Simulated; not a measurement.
# Al2O3 (P-6m2): a series of runs

Aim: see how the results for Al2O3 move with the level of theory and the settings. Levels: PBEsol, r2SCAN, PBE. Tasks: band structure, phonons.

Program: an electronic-structure code. These are calculated values, not measurements. Logs are shortened: lines on timing, memory, paths and dates and some standing lists are left out, and cuts for length are marked.

## (1) The crystal as given

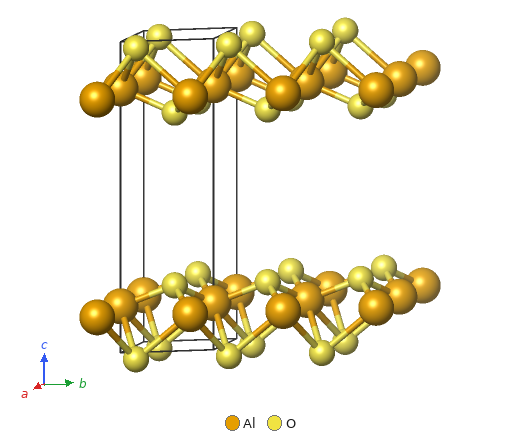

The structure, seen slightly off an axis (aluminium amber, oxygen yellow).

Measurements of this composition are mostly on another form, of space group No. 167.

## (2) Band structure, PBEsol

input.yaml

```yaml
crystal:
  lattice:
    - [2.8843249483, 0.0, 0.0]
    - [-1.4421624742, 2.497898678, 0.0]
    - [0.0, 0.0, 9.33675446]
  atoms:
    - { symbol: Al, position: [0.0, 0.0, 0.85000767] }
    - { symbol: Al, position: [0.0, 0.0, 0.14999233] }
    - { symbol: O, position: [0.3333333333, 0.6666666667, 0.77768308] }
    - { symbol: O, position: [0.6666666667, 0.3333333333, 0.0] }
    - { symbol: O, position: [0.3333333333, 0.6666666667, 0.22231692] }
hamiltonian:
  xc: pbesol
  pseudopotentials: { kind: paw }
kpoints:
  mp_grid: { grid: [11, 11, 3] }
  band_path:
    path:
      - [[0.0, 0.0, 0.0], [0.5, 0.0, 0.0], [0.3333333333, 0.3333333333, 0.0], [0.0, 0.0, 0.0], [0.0, 0.0, 0.5], [0.5, 0.0, 0.5], [0.3333333333, 0.3333333333, 0.5], [0.0, 0.0, 0.5]]
      - [[0.5, 0.0, 0.5], [0.5, 0.0, 0.0]]
      - [[0.3333333333, 0.3333333333, 0.0], [0.3333333333, 0.3333333333, 0.5]]
    npoints: 14
scf:
  occupations: { method: fermi_dirac, width: 0.05 }
  n_extra_bands: 12
output:
  forces: true
  stress: true
  eigenvalues: true
  fatbands: true
  write_density: true
  write_potential: true
  elf: true
  volumetric_format: npy
```

Potentials or basis: built-in PAW.

Run with:

```sh
> dft run input.yaml --threads 2 --pin off --max-ram 5632MiB --backend cpu --events-out ev --progress --plain --runs-dir out
```

The log of the run:

```text
Warning: RAYON_NUM_THREADS=2 ignored (pool sized by the plan → 2); use --threads N
scf.n_extra_bands = 12 over 12 filled bands (N_el = 24.0): the run solves 24 bands
Engine: dft, x86_64-unknown-linux-gnu
Pseudopotentials: kind: paw
Pseudopotential: Al, paw, valence charge 3, recommended cutoff 420 eV (normal), Al.paw
Pseudopotential: O, paw, valence charge 6, recommended cutoff 420 eV (normal), O.paw
Functional definition: PBEsol
  exchange = pbesol_x
  correlation = pbesol_c
Crystal: 5 atoms, lattice volume = 67.269 Å³
Basis set: ecut = 420 eV, 1315 PW (Γ), exchange–correlation on 40×40×128 points (8 copies of the dense FFT grid, shifted against one another)
Bands: 24, of which v1, the nominal top of the filled ones, is band 12 counted from 1 (11 counted from 0)
Symmetry: 12 space group operations
Space group: P-6m2 (ITA 187), of the structure as read, at distance tolerance 4.1e-5 Å
k-points: 32 of 363 (time reversal used)
Non-local potential: Al, projectors of the file, l = 0: 2, l = 1: 2, l = 2: 1
Non-local potential: O, projectors of the file, l = 0: 2, l = 1: 2, l = 2: 1
PAW form: soft (Blöchl's): semilocal exchange-correlation on the pseudo side does not see the compensation charge
PAW frozen core: Al, regenerated for the run's functional, and the local potential with it (the file was generated under x = pbe(κ = 0.804, μ = 0.2195149727645171), c = pbe(β = 0.06672455060314922))
PAW frozen core: O, regenerated for the run's functional, and the local potential with it (the file was generated under x = pbe(κ = 0.804, μ = 0.2195149727645171), c = pbe(β = 0.06672455060314922))
PAW one-centre angular grid: Al, 110 points (default); XC on 64 Gauss nodes
PAW one-centre angular grid: O, 110 points (default); XC on 64 Gauss nodes
Initial density: superposition of atomic densities (neutral atoms: chi_scale 0, normalization atom), corrected by the library's trained network
Initial wavefunctions: pseudopotential atomic-orbital guess
Functional: x = pbesol(κ = 0.804, μ = 0.12345679012345678), c = pbesol(β = 0.046)
SCF iter   1: F=—  HF=-2738.267361 eV  |F-HF|=—  |Δ(HF+E_count)|=         —  Δρ=1.26e-2  dr2=8.75e-2  ethr=1.77e-3  ⟨swp⟩=7.3  Hψ=4990  notcnv=0  defer=57
preconditioner: auto → none  [insulator: Δε(μ)=4.695 eV  Ē_g=18.597 eV  σ=0.050 eV  W_gap=1.00  n_scr=6 (ndim 8)  ℏωp=22.2 eV  f_vac=0.285  D(μ)=0.00/eV (n_scr^D=0)  ε∞_Penn≈2.4]
SCF iter   2: F=—  HF=-2738.248616 eV  |F-HF|=—  |Δ(HF+E_count)|=   1.87e-2  Δρ=6.03e-3  dr2=1.79e-2  ethr=3.65e-4  ⟨swp⟩=3.6  Hψ=1672  notcnv=0  defer=189
SCF iter   3: F=—  HF=-2738.244472 eV  |F-HF|=—  |Δ(HF+E_count)|=   4.14e-3  Δρ=1.00e-3  dr2=6.26e-4  ethr=7.47e-5  ⟨swp⟩=2.3  Hψ=1143  notcnv=0  defer=189
SCF iter   4: F=—  HF=-2738.245368 eV  |F-HF|=—  |Δ(HF+E_count)|=   8.97e-4  Δρ=5.24e-4  dr2=1.46e-4  ethr=2.61e-6  ⟨swp⟩=3.3  Hψ=1277  notcnv=0  defer=189
SCF iter   5: F=—  HF=-2738.245551 eV  |F-HF|=—  |Δ(HF+E_count)|=   1.83e-4  Δρ=1.33e-4  dr2=7.00e-6  ethr=6.08e-7  ⟨swp⟩=2.6  Hψ=1056  notcnv=0  defer=189
SCF iter   6: F=—  HF=-2738.245531 eV  |F-HF|=—  |Δ(HF+E_count)|=   2.01e-5  Δρ=3.54e-5  dr2=3.76e-7  ethr=2.92e-8  ⟨swp⟩=2.3  Hψ=1063  notcnv=0  defer=189
SCF iter   7: F=-2738.245531 eV  HF=-2738.245531 eV  |F-HF|=3.54e-9  |Δ(HF+E_count)|=   1.63e-7  Δρ=9.08e-6  dr2=3.66e-8  ethr=4.17e-10  ⟨swp⟩=17.3  Hψ=6799  notcnv=0
SCF 1 converged in 7 iterations: F = -2738.245531 eV  dr2 = 3.66e-8
NSCF: frozen V_eff on 129 k-points
WARN: The output density's exchange-correlation potential varies sharply where the density is thin. Do not read a vacuum level from v_tot or v_xc, or from such a field of the output density. On a cell that repeats whose density bears no net charge and no dipole along the vacuum's axis use v_es (v_loc + v_h of the components); under efield.dipole_correction with no amplitude use v_es + v_field, which holds any external_charges[].barrier, or the levels of the report's work_function block, which leave it out; under a non-zero efield.amplitude the vacuum is tilted and has no level; on a cell that repeats and bears such a dipole with no correction it is tilted too, and efield.dipole_correction with no amplitude gives each side of its ramp a level where efield: is served; in a cell that repeats whose density bears a net charge (total_charge, or a fill off its count) it is curved and has none; of a slab under crystal.periodic whose density bears no net charge use v_es, which has a level on each side, short of where the two are joined; of another it falls or rises all the way out and has none; of a slab beside external_charges read slab_vacuum_level instead, which it has where they leave it neutral. The grid or the basis barely resolves most such structure, and the values can differ between equally converged runs; as a rule a tighter scf.convergence.dr2_threshold does not remove it. Where the density itself ripples (under the LDA too) a higher basis.ecutwfc lessens it. The files hold the spikes' plane waves up to the density's cutoff. Files: v_tot_of_output_density and the like, and their columns of v_z.tsv (output.write_potential); v_xc_of_output_density and the like, and their columns of v_comp_z.tsv (output.write_potential_components). Measured: with its Gaussian average of σ = 0.25 Å subtracted twice, the exchange-correlation potential is over 0.1 eV at 1400 of the grid points where the equally averaged density (valence and model cores) is under 1e-3 e/Å³, and 1.52 eV at the most among them, at an averaged density of 9.9e-4 e/Å³. The input density's (outcome.potential() and, of a run that writes arrays, v_tot and v_xc) is over 0.1 eV, so measured, at 1364 points of its own thin density, 1.52 eV at the most. See output.write_potential in the manual, Limitations
SCF converged after 7 iterations
Free energy (F): -2738.245531 eV
Harris-Foulkes:  -2738.245531 eV  (|F-HF|=3.54e-9)
Internal energy: -2738.245531 eV  (E = F + TS)
E sigma→0 (E₀):  -2738.245531 eV
Fermi energy:    4.291898 eV
--- Per-component energies (eV) ---
  E_band       = -103.144739
  E_kinetic    = 583.499080
  E_local      = -2590.691501  (includes V_loc(G=0)·N_el)
  E_nonlocal   = 163.423119
  E_hartree    = 1100.082558
  E_xc         = -301.147082
  E_vxc        = -343.820405  (∫ρ·V_xc dr)
  E_paw        = -1367.719285  (= ΣΔE_a)
  E_vpaw       = -115.736537  (= ΣTr[D̂ρ^β])
  E_aug_tail   = 0.007515  (compensation charges beyond the density's cutoff)
  E_ewald      = -325.844076
  E_core_change = 0.144142  (= ΣΔE_core)
  E_smearing   = -0.000000  (= −TS)
  E_closure    = -0.000000  (closes the sum)
  Σ components = -2738.245531   (vs F -2738.245531, Δ=0.00e0)
--- Forces (eV/Å), atoms counted from 1 ---
  atom   1  Al     0.00000000    -0.00000000     0.11689071
  atom   2  Al    -0.00000000    -0.00000000    -0.11689071
  atom   3  O      0.00000000     0.00000000     0.12523909
  atom   4  O     -0.00000000    -0.00000000     0.00000000
  atom   5  O      0.00000000     0.00000000    -0.12523909
  max |Σ_I F_I| component: 1.67e-16 eV/Å
--- Stress (GPa, compression-positive) ---
       -3.369886       0.000000       0.000000
       -0.000000      -3.369886       0.000000
        0.000000       0.000000      -2.035631
  P = ⅓ Tr σ = -2.9251 GPa (-29.251 kbar)
--- Band table (eV; the first three rows and the last of 32) ---
  k-point 0: bands = ["-16.7977", "-15.7780", "-14.5736", "-3.1738", "-0.3232", "0.3375", "0.3375", "0.5600", "0.5600", "1.3113", "1.3113", "1.5808", "6.5761", "9.2290", "9.5438", "10.9958", "14.7437", "16.0026", "16.5937", "16.5937", "16.7103", "16.7103", "17.2426", "18.5566"]
  k-point 1: bands = ["-16.7976", "-15.7783", "-14.5734", "-3.1779", "-0.2989", "0.3373", "0.3373", "0.5597", "0.5597", "1.3111", "1.3111", "1.5468", "6.6691", "8.9113", "9.6551", "11.2417", "14.5872", "15.5426", "16.5941", "16.5941", "16.7092", "16.7092", "18.1264", "18.5588"]
  k-point 2: bands = ["-16.6960", "-15.7017", "-14.5362", "-3.1146", "-0.5625", "0.1002", "0.1233", "0.2348", "0.4966", "1.0155", "1.2821", "1.7305", "7.0643", "9.4877", "9.8378", "11.2518", "14.6345", "15.4901", "15.7357", "16.7380", "16.7640", "16.8251", "16.8675", "18.6782"]
  k-point 31: bands = ["-14.6712", "-14.5510", "-14.4582", "-3.6922", "-3.3715", "-2.2459", "-2.0343", "-2.0322", "-0.8492", "0.3771", "0.8158", "1.7660", "11.2563", "11.2894", "12.3120", "13.7925", "14.3899", "14.6641", "14.6958", "14.8907", "15.7587", "16.5919", "17.7450", "18.9791"]
```

fatbands.tsv:

```text
# ik	k_distance	band	e_minus_ef	al0_l0_3S	al0_l1_3P	al1_l0_3S	al1_l1_3P	o2_l0_2S	o2_l1_2P	o3_l0_2S	o3_l1_2P	o4_l0_2S	o4_l1_2P
# fermi_ev = 4.291898
# lock_threshold_ev = 1e-12
# [0, 0, 0] at k_distance = 0.000000
# [0.5, 0, 0] at k_distance = 1.257694
# [0.3333333333, 0.3333333333, 0] at k_distance = 1.983824
# [0, 0, 0] at k_distance = 3.436084
# [0, 0, 0.5] at k_distance = 3.772560
# [0.5, 0, 0.5] at k_distance = 5.030254
# [0.3333333333, 0.3333333333, 0.5] at k_distance = 5.756385
# [0, 0, 0.5] at k_distance = 7.208645
# [0.5, 0, 0.5] at k_distance = 7.208645
# [0.5, 0, 0] at k_distance = 7.545121
# [0.3333333333, 0.3333333333, 0] at k_distance = 7.545121
# [0.3333333333, 0.3333333333, 0.5] at k_distance = 7.881596
# jumps = 99 114
# n_points = 129
0	0.000000	0	-21.089565	0.179037	0.024986	0.179037	0.024986	0.142947	0.005562	0.293464	0.000000	0.142947	0.005562
0	0.000000	1	-20.069900	0.108551	0.057005	0.108551	0.057005	0.319817	0.007493	0.000000	0.011838	0.319817	0.007493
0	0.000000	2	-18.865544	0.006696	0.096801	0.006696	0.096801	0.212197	0.001103	0.361061	0.000000	0.212197	0.001103
0	0.000000	3	-7.465689	0.064570	0.039432	0.064570	0.039432	0.033044	0.116699	0.000000	0.486338	0.033044	0.116699
0	0.000000	4	-4.615050	0.003628	0.057928	0.003628	0.057928	0.006921	0.381768	0.084453	0.000000	0.006921	0.381768
0	0.000000	5	-3.954447	0.000000	0.002280	0.000000	0.002280	0.000000	0.370156	0.000000	0.231015	0.000000	0.370156
[... 1734 lines left out ...]
72	5.133987	12	5.363519	0.111261	0.185961	0.111261	0.185961	0.004053	0.022652	0.062255	0.131635	0.004053	0.022652
72	5.133987	13	6.338815	0.268676	0.131187	0.268676	0.131187	0.039612	0.033200	0.000000	0.002891	0.039612	0.033200
72	5.
```

Run time: 8.7 s. Hardware: 2 threads of Intel Xeon Platinum 8259CL at 2.50GHz (Skylake/Cascade Lake), shared host; peak memory 0.44 GiB.

Results:

```yaml
Free_energy: -2738.2455 eV
Pressure: -2.9 GPa
Largest_force: 0.125 eV/Å
Band_gap_on_the_k_mesh: 4.75 eV, indirect (least direct gap 5.00 eV)
Band_gap_along_the_path: 4.75 eV, indirect (least direct gap 5.00 eV)
```

Forces in eV/Å, atoms in the order of the input:
```
Al   0.000  0.000  0.117
Al   0.000  0.000 -0.117
O    0.000  0.000  0.125
O    0.000  0.000  0.000
O    0.000  0.000 -0.125
```

Stress tensor (GPa, compression positive):
```
-3.37  0.00  0.00
 0.00 -3.37  0.00
 0.00  0.00 -2.04
```

Levels at the corners of the path, in eV from the valence-band top:
```
point  band 8  band 9  band 10  band 11  band 12  band 13  band 14  band 15  band 16  band 17
    Γ   -1.27   -1.27    -0.51    -0.51    -0.24     4.75     7.40     7.72     9.17    12.92
    M   -2.23   -1.99    -1.00    -0.83    -0.60     7.72     8.78     8.91    10.88    12.07
    K   -3.85   -2.84    -1.30    -1.12    -0.04     9.47     9.57    10.57    12.33    12.58
    Γ   -1.27   -1.27    -0.51    -0.51    -0.24     4.75     7.40     7.72     9.17    12.92
    A   -1.27   -1.27    -0.51    -0.51    -0.29     4.88     7.00     7.85     9.50    12.69
    L   -2.24   -1.99    -1.00    -0.84    -0.59     7.74     8.74     8.96    10.67    12.48
    H   -3.85   -2.84    -1.31    -1.13    -0.03     9.46     9.57    10.57    12.36    12.49
    A   -1.27   -1.27    -0.51    -0.51    -0.29     4.88     7.00     7.85     9.50    12.69
    L   -2.24   -1.99    -1.00    -0.84    -0.59     7.74     8.74     8.96    10.67    12.48
    M   -2.23   -1.99    -1.00    -0.83    -0.60     7.72     8.78     8.91    10.88    12.07
    K   -3.85   -2.84    -1.30    -1.12    -0.04     9.47     9.57    10.57    12.33    12.58
    H   -3.85   -2.84    -1.31    -1.13    -0.03     9.46     9.57    10.57    12.36    12.49
```

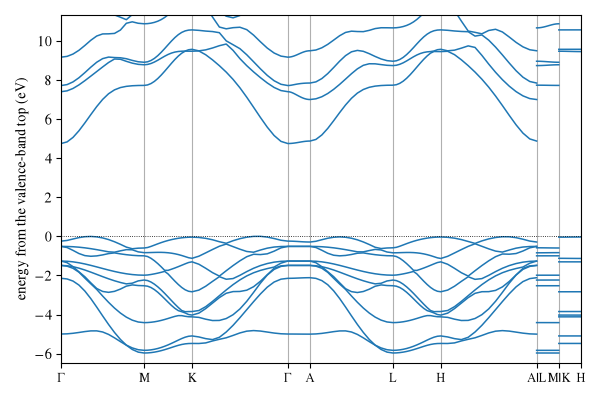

Bands along the path. Deeper bands lie below the picture.

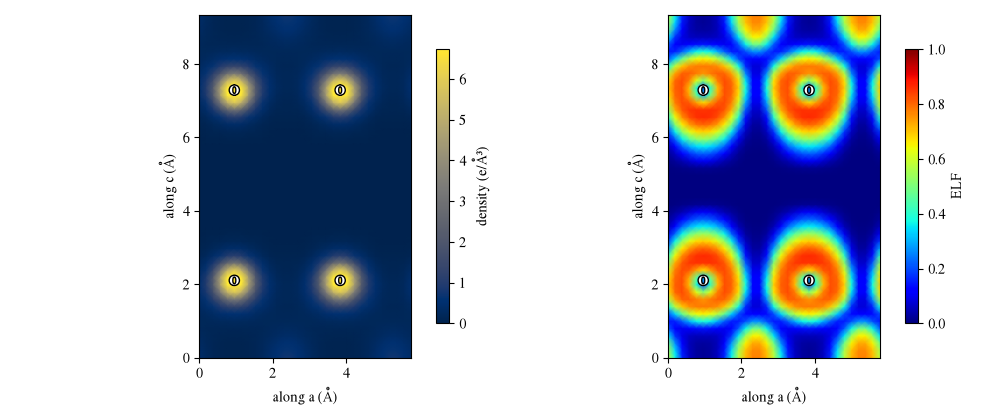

Density (left) and ELF (right) in the ac plane at y = 0.667 (fractional), which holds O. Only atoms in the plane are labelled; the density scale stops at 6.73 e/Å³. Both are smooth PAW fields of the valence electrons: close to the nuclei they are not physical.

Maxima of ELF: 0.87 on the O–Al line, 0.7 Å from O; 0.87 beside O, off the lines to its neighbours, 0.7 Å from O; 0.84 in the shell around O, 0.7 Å from O.

Caveat: the pressure holds a Pulay correction of +0.6 GPa for the finite cutoff.

## (3) Band structure, r2SCAN

Edit input.yaml of step 2 so:

```diff
@@ -12,3 +12,3 @@
 hamiltonian:
-  xc: pbesol
+  xc: r2scan
   pseudopotentials: { kind: paw }
@@ -29,6 +29,2 @@
   eigenvalues: true
-  fatbands: true
-  write_density: true
-  write_potential: true
-  elf: true
-  volumetric_format: npy
+  fatbands: false
```

Potentials or basis: built-in PAW.

Run with:

```sh
> dft run input.yaml --threads 2 --pin off --max-ram 5632MiB --backend cpu --events-out ev --progress --plain --runs-dir out
```

Wall time 17 s (2 threads of Intel Xeon Platinum 8259CL at 2.50GHz (Skylake/Cascade Lake), shared host); peak memory 0.59 GiB.

It converged, with:

```
Free energy             : -2794.0066 eV
Pressure                : -4.5 GPa
Largest force           : 0.394 eV/Å
Band gap on the k mesh  : 5.63 eV, indirect (least direct gap 5.85 eV)
Band gap along the path : 5.62 eV, indirect (least direct gap 5.85 eV)
```

Forces in eV/Å, atoms in the order of the input:
```
Al   0.000  0.000 -0.127
Al   0.000  0.000  0.127
O    0.000  0.000  0.394
O    0.000  0.000  0.000
O    0.000  0.000 -0.394
```

Stress tensor (GPa, compression positive):
```
-5.23  0.00  0.00
 0.00 -5.23  0.00
 0.00  0.00 -3.09
```

Levels at the corners of the path, in eV from the valence-band top:
| point | band 10 | band 11 | band 12 | band 13 | band 14 | band 15 |
| --- | --- | --- | --- | --- | --- | --- |
| Γ | -0.54 | -0.54 | -0.23 | 5.62 | 8.28 | 8.73 |
| M | -1.03 | -0.83 | -0.60 | 8.74 | 9.93 | 10.04 |
| K | -1.34 | -1.13 | -0.06 | 10.66 | 10.66 | 11.74 |
| Γ | -0.54 | -0.54 | -0.23 | 5.62 | 8.28 | 8.73 |
| A | -0.54 | -0.54 | -0.27 | 5.76 | 7.83 | 8.89 |
| L | -1.03 | -0.84 | -0.59 | 8.75 | 9.88 | 10.10 |
| H | -1.34 | -1.14 | -0.05 | 10.64 | 10.66 | 11.74 |
| A | -0.54 | -0.54 | -0.27 | 5.76 | 7.83 | 8.89 |
| L | -1.03 | -0.84 | -0.59 | 8.75 | 9.88 | 10.10 |
| M | -1.03 | -0.83 | -0.60 | 8.74 | 9.93 | 10.04 |
| K | -1.34 | -1.13 | -0.06 | 10.66 | 10.66 | 11.74 |
| H | -1.34 | -1.14 | -0.05 | 10.64 | 10.66 | 11.74 |

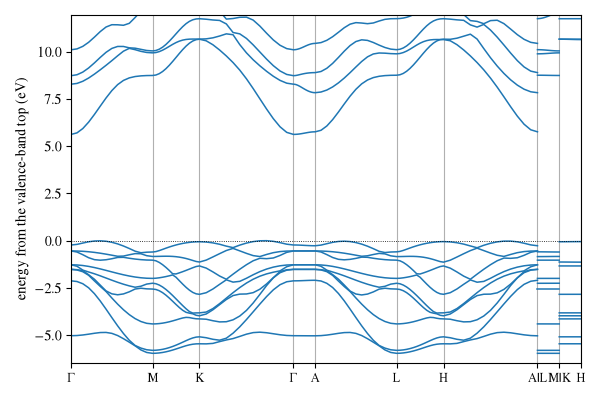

Bands along the path. Deeper bands lie below the picture.

(Part 1 of 2 ends here.)
